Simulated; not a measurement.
```cif
data_structure
_symmetry_space_group_name_H-M 'P 1'
_symmetry_Int_Tables_number 1
_cell_length_a 4.2853
_cell_length_b 4.2853
_cell_length_c 10.9907
_cell_angle_alpha 90.000
_cell_angle_beta 90.000
_cell_angle_gamma 90.000
_cell_volume 201.83
loop_
_atom_site_label
_atom_site_type_symbol
_atom_site_fract_x
_atom_site_fract_y
_atom_site_fract_z
_atom_site_occupancy
Sn1 Sn 0.50000 0.00000 0.37663 1
Sn2 Sn 0.00000 0.50000 0.62337 1
Se1 Se 0.50000 0.00000 0.62059 1
Se2 Se 0.00000 0.50000 0.37941 1
```

Space group P4/nmm; a cell that goes back to a database of computed crystals (as listed there, or changed since), not necessarily the ambient phase.

All numbers below come from DFT LDA, scalar-relativistic, plane waves, PAW.

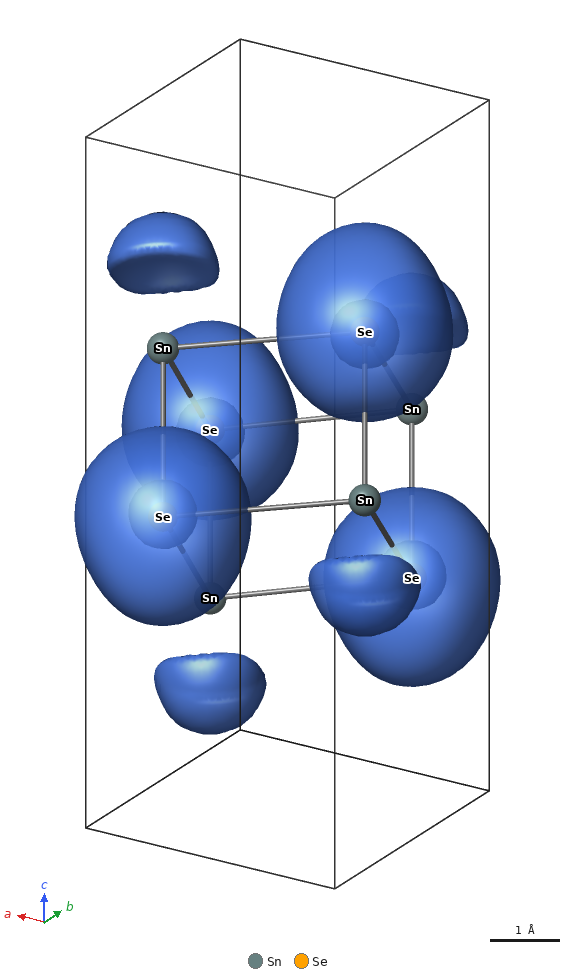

SnSe. Isosurface of the electron localisation function at 0.6 (blue), seen at an oblique angle. Only the valence region is drawn (cores and ρ < 0.01 e/Å³ removed). Sticks mark near contacts.

In a PAW calculation such maps are meaningful between the atoms, not at the nuclei.

### Describe the localisation domains.

At this value the surface marks out two lobes on Sn, pointing away from the bonds (lone pairs) and two regions wrapped around Se (the valence shell of each), counted in one cell of 4 atoms. Any copies at cell faces, edges or corners count once.

Values along some short contacts:
Sn–Se (2.68 Å): the ELF is about 0.55 at the midpoint. Sn–Se (3.03 Å): the ELF is about 0.35 at the midpoint.

### Metal or insulator at this level of theory?

It is gapped, with a Kohn–Sham gap of 1.5 eV on the k-point mesh, an upper bound to the gap of this method.

The LDA single point behind this (4 atoms in its input) took 9.2 s on 2 threads of Arm Neoverse V1, with a peak memory of 0.51 GiB. Command: `dft run input.yaml --threads 2 --pin off --max-ram 5120MiB --backend cpu --events-out ev --progress --plain --runs-dir out`. The host was shared, and the program was a development build.
